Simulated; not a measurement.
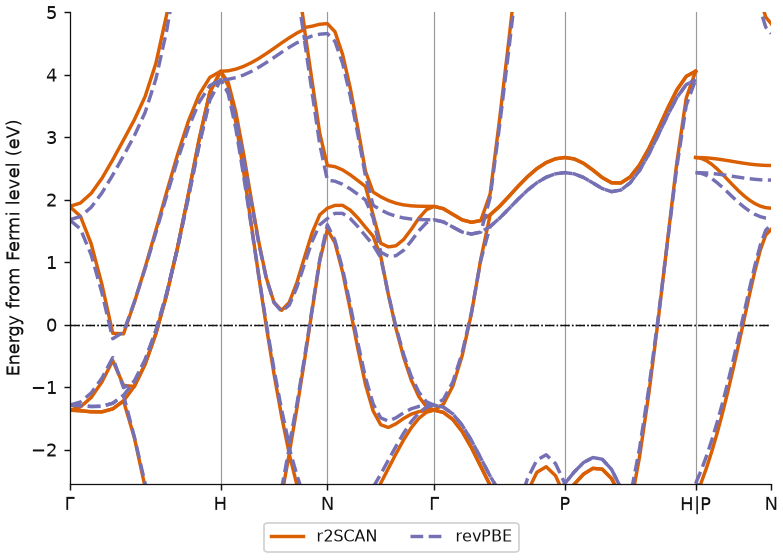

Band structures of bcc Mo, space group Im-3m, 1 atom in the primitive cell (cubic a = 3.168 Å), by two methods on the same cell. Each is counted from its own Fermi level.

### How do the methods compare?

Both give a metal. Levels within 1 eV of the Fermi level in either run differ by 0.06 eV on average and by 0.15 eV at most (between P and N). Filled levels 1 to 5 eV under it lie 0.16 eV higher on average in revPBE than in r2SCAN.

Settings. r2SCAN: built-in PAW, no spin polarisation, no spin-orbit coupling, 7×7×7 k mesh, 500 eV cutoff, Fermi-Dirac smearing of 0.05 eV. revPBE: built-in PAW, no spin polarisation, no spin-orbit coupling, 12×12×12 k mesh, 420 eV cutoff, Fermi-Dirac smearing of 0.05 eV.

The cell is at −4 GPa in r2SCAN and 1 GPa in revPBE. The PAW data sets were made with another functional. r2SCAN: the k mesh is coarse, so the values aren't converged.

Wall-clock times: r2SCAN band structure, 1.1 s on 2 threads of Arm Neoverse V2; revPBE band structure, 1.4 s on 2 threads of Intel Xeon at 2.7 GHz. The times give a sense of scale, and aren't a controlled comparison. The hosts were shared with other jobs. The program was a development build.
